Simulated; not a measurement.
System: Ti₂Al₆HO (slab).

The calculation's input:

```
crystal:
  lattice:
    - [3.9332707208, 0.0, 0.0]
    - [0.0, 4.0077470558, 0.0]
    - [0.0, 0.0, 25.9547359917]
  atoms:
    - { symbol: Al, position: [0.5, 0.0, 0.3274932176] }
    - { symbol: Al, position: [0.0, 0.5, 0.3274932176] }
    - { symbol: Ti, position: [0.0, 0.0, 0.4005262868] }
    - { symbol: Al, position: [0.5, 0.5, 0.4084318619] }
    - { symbol: Al, position: [0.0, 0.5, 0.4822876147] }
    - { symbol: Ti, position: [0.5, 0.0, 0.4887260459] }
    - { symbol: Al, position: [0.0, 0.0, 0.5638639226] }
    - { symbol: Al, position: [0.5, 0.5, 0.5640292724] }
    - { symbol: O, position: [0.5, 0.5, 0.6364630664] }
    - { symbol: H, position: [0.599913211, 0.4813909455, 0.6703682465] }
basis:
  ecutwfc: 420
kpoints:
  mp_grid: { grid: [7, 7, 1] }
hamiltonian:
  xc: pbe
scf:
  occupations: { method: gaussian, width: 0.1 }
output:
  forces: true
  eigenvalues: true
  write_density: true
  write_potential: true
  elf: true
  volumetric_format: npy
relax:
  adjacent_minimum: "off"
  f_tol: 0.03
  max_steps: 70
  constraints: [{ sites: [0, 1, 2, 3] }]
efield:
  axis: 3
  dipole_correction: true
  ramp_width: 0.04
```

Command:

```sh
dft run input.yaml --threads 2 --pin off --max-ram 5120MiB --backend cpu --events-out ev --progress --plain --runs-dir out
```

The fields are those of the run's last geometry, not of the input's.

Computed without spin polarisation.

Method: DFT PBE, scalar-relativistic, plane waves, PAW.

Q: Predict the valence pseudo-density and electron localisation function between the atoms.

A: O–H (0.98 Å): ρ at the midpoint is about 3.7 e/Å³; the ELF climbs to about 1 towards the hydrogen, as it does in any bond to H: a covalent bond by its length.
Ti–Al (2.79 Å): ρ is about 0.21 e/Å³ halfway; the ELF is about 0.30 at the midpoint.
Ti–Al (2.84 Å): ρ is about 0.2 e/Å³ halfway; the ELF is about 0.40 at the midpoint.

Q: Does the calculation give a band gap?

A: It has no gap at the Fermi level at this level of theory.

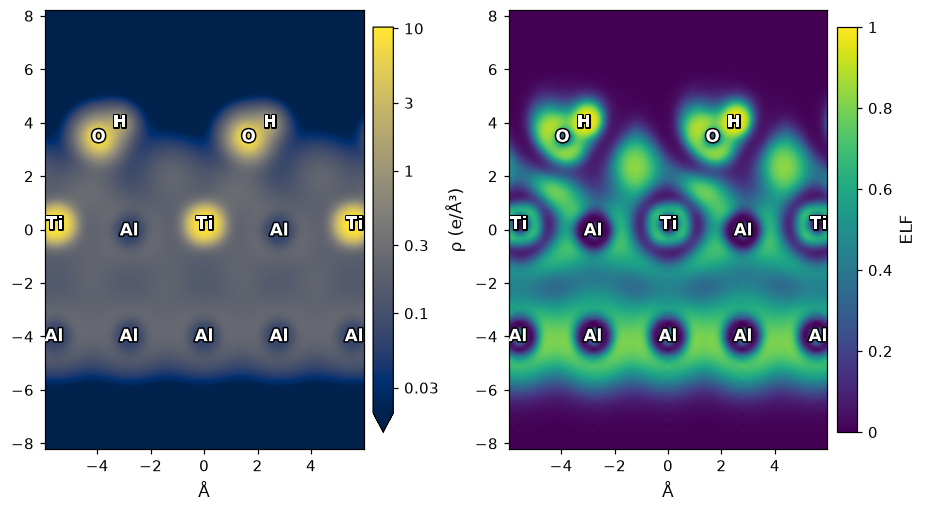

Computed valence pseudo-density and electron localisation function on the (110) plane of the calculation cell, a cut from vacuum to vacuum, in this order. 

In a PAW calculation such maps are meaningful between the atoms, not at the nuclei.

The PBE relaxation behind this (10 atoms in its input) took 3.9 min (wall time) on 2 threads of Intel Xeon 6975P-C (Granite Rapids), with a peak memory of 0.8 GiB. The host was shared, and the program was a development build.
